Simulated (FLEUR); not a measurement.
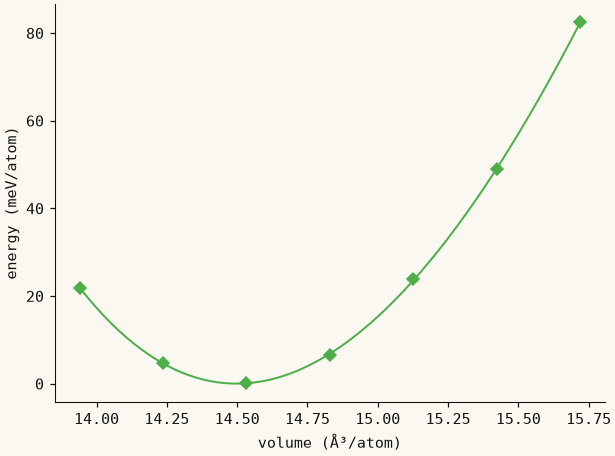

**Figure.** Energy against volume for Tc, space group Fm-3m (No. 225).

A third-order Birch–Murnaghan fit gives V0 = 14.50 Å³/atom, B0 = 302 GPa and B′ = 5.0. The energy is 21.87 meV/atom at volume 13.94 Å³/atom and 82.41 meV/atom at 15.72 Å³/atom; the lowest computed point is at volume 14.53 Å³/atom (0.13 meV/atom), and no other minimum shows.

Calculation (FLEUR MaX-R8.1 (later development tree)): all-electron LAPW DFT, no spin polarisation; energies at scaled volumes of the given cell, shape and fractions fixed, counted from the fit's minimum, third-order Birch-Murnaghan fit. Level: PBE.

k mesh 12×12×12; occupations Fermi–Dirac; smearing width 0.05 eV; potentials all electron; program settings basis FLAPW, kmax 3.8 1/bohr.

Cell as given: a = 2.758 Å, b = 2.758 Å, c = 2.758 Å, α = 60.00°, β = 60.00°, γ = 60.00°; 1 atom.
